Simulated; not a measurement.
**Ti₅Si: geometry relaxation (part 2 of 2)**

Ti₅Si (R32, 6 atoms in the cell); DFT PBE, scalar-relativistic, plane waves, PAW, no spin polarisation; cutoff 420 eV, 12×12×12 k-mesh, Fermi–Dirac smearing of 0.15 eV. The structure derives from a Materials Project entry. It belongs to a series of runs on one base structure; here: cell and atoms relaxed tightly for response.

Geometry of the input (Å; fractional positions):
```
2.5242  1.4574  4.4384
-2.5242  1.4574  4.4384
0.0000  -2.9147  4.4384
Ti 0.1514  0.1514  0.1514
Ti 0.6046  0.3954  0.0000
Ti -0.0000  0.6046  0.3954
Ti 0.8486  0.8486  0.8486
Ti 0.3954  0.0000  0.6046
Si 0.5000  0.5000  0.5000
```

## Log, continued
```
SCF iter   1: F=—  HF=-13136.128770 eV  |F-HF|=—  |Δ(HF+E_count)|=         —  Δρ=1.21e-5  dr2=3.97e-9  ethr=5.31e-7  ⟨swp⟩=3.2  Hψ=47511  notcnv=0
eigensolver tolerance schedule: the retry pair's looser diagonalisation over-reported the residual by 85615.05 of it (diagonalisation noise at an unbounded share of the residual, at the tolerance the schedule requests for it); recorded, not acted on — ethr = c·dr2/N_el stays at c = 1.0e-1
SCF iter   2: F=—  HF=-13136.128792 eV  |F-HF|=—  |Δ(HF+E_count)|=   2.19e-5  Δρ=6.16e-6  dr2=1.04e-9  ethr=6.21e-12  ⟨swp⟩=3.3  Hψ=19755  notcnv=0
SCF iter   3: F=—  HF=-13136.128792 eV  |F-HF|=—  |Δ(HF+E_count)|=   8.38e-8  Δρ=1.35e-6  dr2=5.40e-11  ethr=1.62e-12  ⟨swp⟩=1.5  Hψ=8982  notcnv=0
iter 4 did not close the SCF: its close was put off for the readings that it lacked (scf_convergence_deferred on its scf_iter line)
SCF iter   4: F=-13136.128792 eV  HF=-13136.128792 eV  |F-HF|=0.00e0  |Δ(HF+E_count)|=   4.19e-9  Δρ=5.21e-8  dr2=1.45e-12  ethr=1.00e-12  ⟨swp⟩=1.0  Hψ=7560  notcnv=0
iter 5 did not close the SCF: its close was put off for the readings that it lacked (scf_convergence_deferred on its scf_iter line)
SCF iter   5: F=-13136.128792 eV  HF=-13136.128792 eV  |F-HF|=1.82e-12  |Δ(HF+E_count)|=  5.46e-12  Δρ=1.85e-8  dr2=2.27e-13  ethr=1.00e-12  ⟨swp⟩=1.0  Hψ=7560  notcnv=0
iter 6 did not close the SCF: its close was put off for the readings that it lacked (scf_convergence_deferred on its scf_iter line)
SCF iter   6: F=-13136.128792 eV  HF=-13136.128792 eV  |F-HF|=0.00e0  |Δ(HF+E_count)|=  5.46e-12  Δρ=5.33e-9  dr2=1.77e-14  ethr=1.00e-12  ⟨swp⟩=1.0  Hψ=7560  notcnv=0
iter 7 did not close the SCF: its close was put off for the readings that it lacked (scf_convergence_deferred on its scf_iter line)
SCF iter   7: F=-13136.128792 eV  HF=-13136.128792 eV  |F-HF|=3.64e-12  |Δ(HF+E_count)|=  3.64e-12  Δρ=1.30e-9  dr2=1.37e-15  ethr=1.00e-12  ⟨swp⟩=1.0  Hψ=7560  notcnv=0
SCF iter   8: F=-13136.128792 eV  HF=-13136.128792 eV  |F-HF|=0.00e0  |Δ(HF+E_count)|=  1.82e-12  Δρ=4.53e-10  dr2=2.18e-16  ethr=1.00e-12  ⟨swp⟩=1.8  Hψ=16866  notcnv=0
SCF 7 converged in 8 iterations: F = -13136.128792 eV  dr2 = 2.18e-16
relax step   7: F+E_penalty+E_count = -13136.12879162 eV  Δ(F+E_penalty+E_count) = -1.985e-5 eV  max|allowed force component| = 6.020e-5 eV/Å  Δτ_max = 0.0000 Å  P = -0.000 GPa  Ω = 98.143 Å³  stress off target by 3.22e-4 GPa  SCF on the basis re-selected at this cell (its energy is not comparable with the rows above)  (8 SCF iters)
```

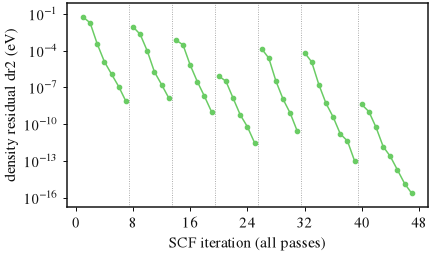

Figure 1. Convergence of the self-consistent field: density residual dr2 against the SCF iteration. The dotted lines part the SCF passes of the relaxation: geometry steps, rejected trials and re-solves on a re-selected basis. The 7 passes take 6 to 8 iterations each, 47 in all.

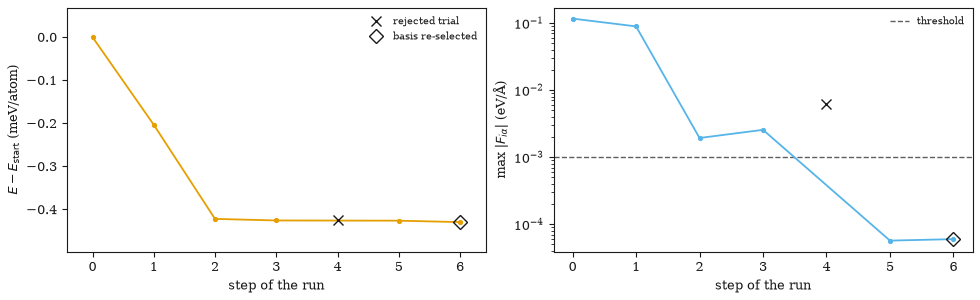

Figure 2. Progress of the relaxation, step by step (the first geometry is step 0 here and step 1 in the log).

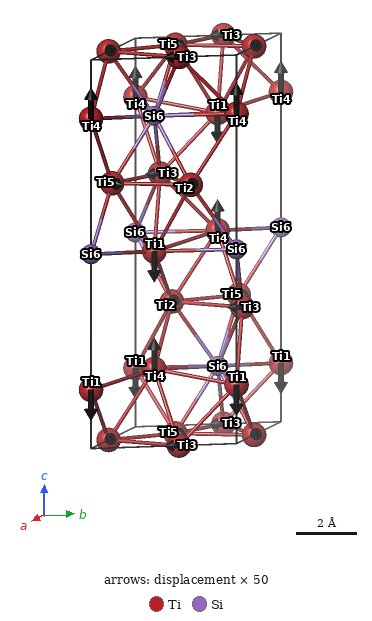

Figure 3. The starting structure with the displacements as black arrows, magnified 50 times (ball-and-stick view of the cell 3 times as large as that of the calculation, set on its symmetry axes, seen slightly off an axis). Over 5 geometry steps the energy falls by 0.4 meV per atom. Largest force component: 0.12 eV/Å at the start, under 0.0001 eV/Å at the end. Pressure: 0.24 GPa at the start and 0.00 GPa at the end. The line search rejected the trial step at point 4 (counted from 0) and went back. The largest moves relative to the cell, 0.022 Å, are those of Ti1 and Ti4. Si stays in place. The volume changes by +0.2 %, with a = b 5.048 → 5.054 Å (+0.1 %), c 13.315 → 13.308 Å (0.0 %). Among the contacts that change: Ti1–Ti2 2.876 → 2.893 Å, Ti1–Ti4 2.943 → 2.953 Å, Ti1–Si6 2.922 → 2.927 Å. The space group stays R32 (No. 155). A last SCF at the same geometry on a re-selected plane-wave basis shifts the energy by next to nothing (0.0 meV per atom). (Atoms are counted from 1 in the order of the input.)

```
basis re-selected at this cell: Δ(F+E_penalty+E_count) = -1.985e-5 eV, ΔP = -0.000 GPa vs the last step (what re-selecting the basis moved, of the pressure what is left beyond the Pulay correction that the steps carried, after the strain that the cell walked since its last selection, with what the two solves' SCF thresholds leave and, on support functions, any second-order correction that the steps lacked; it is no measure of the basis error at this ecutwfc). This SCF's stress stands 3.22e-4 GPa from its target on what of the cell is left free (relax.cell.stress_tol is 1.00e-2 GPa) and its largest allowed force component is 6.02e-5 eV/Å (relax.f_tol is 1.00e-3 eV/Å): within both
SCF converged after 8 iterations
Free energy (F): -13136.128792 eV
Harris-Foulkes:  -13136.128792 eV  (|F-HF|=0.00e0)
Internal energy: -13135.674524 eV  (E = F + TS)
E sigma→0 (E₀):  -13135.901658 eV
Entropy (-TS):   -0.454267 eV (-75.711 meV/atom)
Fermi energy:    13.286939 eV
--- Per-component energies (eV) ---
  E_band       = -755.079378
  E_kinetic    = 1407.738556
  E_local      = -4332.469116  (includes V_loc(G=0)·N_el)
  E_nonlocal   = 66.296279
  E_hartree    = 1810.837887
  E_xc         = -544.865047
  E_vxc        = -659.701833  (∫ρ·V_xc dr)
  E_paw        = -5751.799190  (= ΣΔE_a)
  E_vpaw       = -858.619649  (= ΣTr[D̂ρ^β])
  E_aug_tail   = 0.000611  (compensation charges beyond the density's cutoff)
  E_ewald      = -5791.414503
  E_smearing   = -0.454267  (= −TS)
  E_closure    = 0.000000  (closes the sum)
  Σ components = -13136.128792   (vs F -13136.128792, Δ=0.00e0)
--- Forces (eV/Å), atoms counted from 1 ---
  atom   1  Ti     0.00000000    -0.00000000    -0.00000924
  atom   2  Ti    -0.00006020     0.00000000    -0.00000000
  atom   3  Ti     0.00003010    -0.00005213     0.00000000
  atom   4  Ti     0.00000000    -0.00000000     0.00000924
  atom   5  Ti     0.00003010     0.00005213    -0.00000000
  atom   6  Si    -0.00000000    -0.00000000    -0.00000000
  max |Σ_I F_I| component: 1.30e-16 eV/Å
--- Stress (GPa, compression-positive) ---
        0.000014      -0.000000       0.000000
       -0.000000       0.000014      -0.000000
        0.000000      -0.000000      -0.000322
  P = ⅓ Tr σ = -0.0001 GPa (-0.001 kbar)
--- Band table (eV; the first three rows and the last of 189) ---
  k-point 0: bands = ["-43.4386", "-43.3683", "-43.2212", "-43.0842", "-43.0842", "-19.9413", "-19.8461", "-19.8014", "-19.8014", "-19.7437", "-19.7248", "-19.7248", "-19.5371", "-19.5371", "-19.3337", "-19.3337", "-19.2889", "-19.2828", "-19.0318", "-19.0318", "4.3367", "9.6523", "10.6242", "10.6242", "11.5114", "11.5180", "12.1919", "12.1919", "12.4013", "12.4013", "12.5128", "13.2034", "13.2293", "13.2293", "14.3330", "14.3330", "14.7569", "14.7815", "15.0441", "15.0441"]
  k-point 1: bands = ["-43.4372", "-43.3691", "-43.2196", "-43.0865", "-43.0842", "-19.9391", "-19.8464", "-19.8086", "-19.7971", "-19.7674", "-19.7094", "-19.6938", "-19.5395", "-19.5318", "-19.3471", "-19.3325", "-19.2922", "-19.2804", "-19.0415", "-19.0347", "4.3833", "9.5862", "10.5679", "10.6495", "11.3898", "11.6934", "12.0732", "12.1548", "12.3063", "12.4392", "12.5853", "13.2076", "13.2440", "13.3115", "14.2789", "14.3552", "14.7699", "14.8316", "14.9491", "15.0375"]
  k-point 2: bands = ["-43.4330", "-43.3715", "-43.2150", "-43.0932", "-43.0842", "-19.9339", "-19.8443", "-19.8182", "-19.7963", "-19.7821", "-19.6726", "-19.6524", "-19.5452", "-19.5183", "-19.3718", "-19.3386", "-19.2951", "-19.2846", "-19.0689", "-19.0423", "4.5160", "9.3849", "10.5837", "10.6552", "11.1875", "11.7518", "12.0313", "12.0821", "12.1729", "12.4668", "12.6966", "13.1539", "13.3843", "13.4414", "14.2153", "14.3883", "14.6778", "14.7927", "15.0200", "15.0616"]
  k-point 188: bands = ["-43.4193", "-43.3692", "-43.2402", "-43.0843", "-43.0843", "-19.9182", "-19.8499", "-19.8499", "-19.7285", "-19.6362", "-19.6362", "-19.6327", "-19.5580", "-19.5580", "-19.4998", "-19.3446", "-19.3446", "-19.3393", "-19.0383", "-19.0383", "5.2789", "8.2951", "10.0342", "10.0342", "11.2643", "11.4979", "11.8755", "11.8755", "12.4835", "12.7230", "12.7230", "13.1020", "13.5085", "13.5085", "14.1944", "14.5927", "14.5927", "14.9089", "14.9089", "14.9782"]
--- Relaxed structure (6 steps of the walk, 5 accepted, 1 SCFs on fresh bases) ---
  F+E_penalty+E_count = -13136.12879162 eV   max|allowed force component| = 6.020e-5 eV/Å   (the final SCF, on the basis selected at the relaxed cell)
  cell:  # Å, volume = 98.1425 Å³
    - [2.5271464075404526, 1.459048658675076, 4.436144650028432]
    - [-2.5271464075404526, 1.459048658675076, 4.436144650028432]
    - [5.122884549006394e-35, -2.918097317350152, 4.436144650028432]
  atoms:
    - { symbol: Ti, position: [0.14974023144290224, 0.14974023144290224, 0.14974023144290224] }
    - { symbol: Ti, position: [0.6024811804111743, 0.3975188195888259, 0.0] }
    - { symbol: Ti, position: [5.551115123125783e-17, 0.6024811804111743, 0.39751881958882584] }
    - { symbol: Ti, position: [0.8502597685570977, 0.8502597685570977, 0.8502597685570977] }
    - { symbol: Ti, position: [0.3975188195888259, -1.1102230246251565e-16, 0.6024811804111743] }
    - { symbol: Si, position: [0.5, 0.5, 0.5] }
```

## Trajectory as extended XYZ (Å, eV, eV/Å), 7 frames, from step=1 to step=7
```
6
Lattice="2.5242 1.4574 4.4384 -2.5242 1.4574 4.4384 0.0000 -2.9147 4.4384" Properties=species:S:1:pos:R:3:forces:R:3 step=1 energy=-13136.12622 pressure_GPa=0.24
Ti    0.0000    0.0000    2.0154    0.0000   0.0000  -0.1164
Ti    0.5278    1.4574    4.4384    0.0003   0.0000   0.0000
Ti   -1.5260   -0.2716    4.4384   -0.0001   0.0002   0.0000
Ti    0.0000    0.0000   11.2997    0.0000   0.0000   0.1164
Ti    0.9982   -1.1858    4.4384   -0.0001  -0.0002   0.0000
Si    0.0000    0.0000    6.6575    0.0000   0.0000   0.0000
6
Lattice="2.5288 1.4600 4.4423 -2.5288 1.4600 4.4423 0.0000 -2.9200 4.4423" Properties=species:S:1:pos:R:3:forces:R:3 step=2 energy=-13136.12744 pressure_GPa=-0.38
Ti    0.0000    0.0000    1.9855    0.0000   0.0000   0.0891
Ti    0.5190    1.4600    4.4423   -0.0433   0.0000   0.0000
Ti   -1.5239   -0.2806    4.4423    0.0216  -0.0375   0.0000
Ti    0.0000    0.0000   11.3415    0.0000   0.0000  -0.0891
Ti    1.0049   -1.1794    4.4423    0.0216   0.0375   0.0000
Si    0.0000    0.0000    6.6635    0.0000   0.0000   0.0000
6
Lattice="2.5280 1.4595 4.4361 -2.5280 1.4595 4.4361 0.0000 -2.9190 4.4361" Properties=species:S:1:pos:R:3:forces:R:3 step=3 energy=-13136.12875 pressure_GPa=-0.07
Ti    0.0000    0.0000    1.9930    0.0000   0.0000  -0.0019
Ti    0.5181    1.4595    4.4361   -0.0002   0.0000   0.0000
Ti   -1.5231   -0.2810    4.4361    0.0001  -0.0002   0.0000
Ti    0.0000    0.0000   11.3152    0.0000   0.0000   0.0019
Ti    1.0049   -1.1785    4.4361    0.0001   0.0002   0.0000
Si    0.0000    0.0000    6.6541    0.0000   0.0000   0.0000
6
Lattice="2.5273 1.4591 4.4359 -2.5273 1.4591 4.4359 0.0000 -2.9182 4.4359" Properties=species:S:1:pos:R:3:forces:R:3 step=4 energy=-13136.12877 pressure_GPa=-0.00
Ti    0.0000    0.0000    1.9930    0.0000   0.0000  -0.0002
Ti    0.5184    1.4591    4.4359   -0.0026   0.0000   0.0000
Ti   -1.5228   -0.2806    4.4359    0.0013  -0.0022   0.0000
Ti    0.0000    0.0000   11.3148    0.0000   0.0000   0.0002
Ti    1.0044   -1.1785    4.4359    0.0013   0.0022   0.0000
Si    0.0000    0.0000    6.6539    0.0000   0.0000   0.0000
6
Lattice="2.5273 1.4591 4.4358 -2.5273 1.4591 4.4358 0.0000 -2.9183 4.4358" Properties=species:S:1:pos:R:3:forces:R:3 step=5 energy=-13136.12876 pressure_GPa=0.00 accepted=F
Ti    0.0000    0.0000    1.9918    0.0000   0.0000  -0.0002
Ti    0.5168    1.4591    4.4358    0.0062   0.0000   0.0000
Ti   -1.5220   -0.2820    4.4358   -0.0031   0.0054   0.0000
Ti    0.0000    0.0000   11.3155    0.0000   0.0000   0.0002
Ti    1.0053   -1.1771    4.4358   -0.0031  -0.0054   0.0000
Si    0.0000    0.0000    6.6537    0.0000   0.0000   0.0000
6
Lattice="2.5271 1.4590 4.4361 -2.5271 1.4590 4.4361 0.0000 -2.9181 4.4361" Properties=species:S:1:pos:R:3:forces:R:3 step=6 energy=-13136.12877 pressure_GPa=0.00
Ti    0.0000    0.0000    1.9928    0.0000   0.0000   0.0000
Ti    0.5180    1.4590    4.4361   -0.0001   0.0000   0.0000
Ti   -1.5226   -0.2809    4.4361    0.0000   0.0000   0.0000
Ti    0.0000    0.0000   11.3156    0.0000   0.0000   0.0000
Ti    1.0046   -1.1781    4.4361    0.0000   0.0000   0.0000
Si    0.0000    0.0000    6.6542    0.0000   0.0000   0.0000
6
Lattice="2.5271 1.4590 4.4361 -2.5271 1.4590 4.4361 0.0000 -2.9181 4.4361" Properties=species:S:1:pos:R:3:forces:R:3 step=7 energy=-13136.12879 pressure_GPa=-0.00
Ti    0.0000    0.0000    1.9928    0.0000   0.0000   0.0000
Ti    0.5180    1.4590    4.4361   -0.0001   0.0000   0.0000
Ti   -1.5226   -0.2809    4.4361    0.0000  -0.0001   0.0000
Ti    0.0000    0.0000   11.3156    0.0000   0.0000   0.0000
Ti    1.0046   -1.1781    4.4361    0.0000   0.0001   0.0000
Si    0.0000    0.0000    6.6542    0.0000   0.0000   0.0000
```

## Key numbers

```tsv
quantity	value
outcome	converged
space group (tolerance 0.01 Å)	R32 (155)
electrons treated	64
free energy	−13136.1288 eV
Fermi energy	13.287 eV
gap on the k-point mesh	none (metallic)
pressure	0.00 GPa
final volume	98.14 Å³
largest force (length of the vector) at the end	under 0.001 eV/Å
final cell	a = 5.310 Å, b = 5.310 Å, c = 5.310 Å, α = 56.84°, β = 56.84°, γ = 56.84°
wall time	5.2 min (CPU time 10 min)
peak memory	0.8 GiB
```

Results are sensitive to the k-point mesh.

Hardware: 2 threads of Arm Neoverse V2. The host was shared, and the program was a development build.
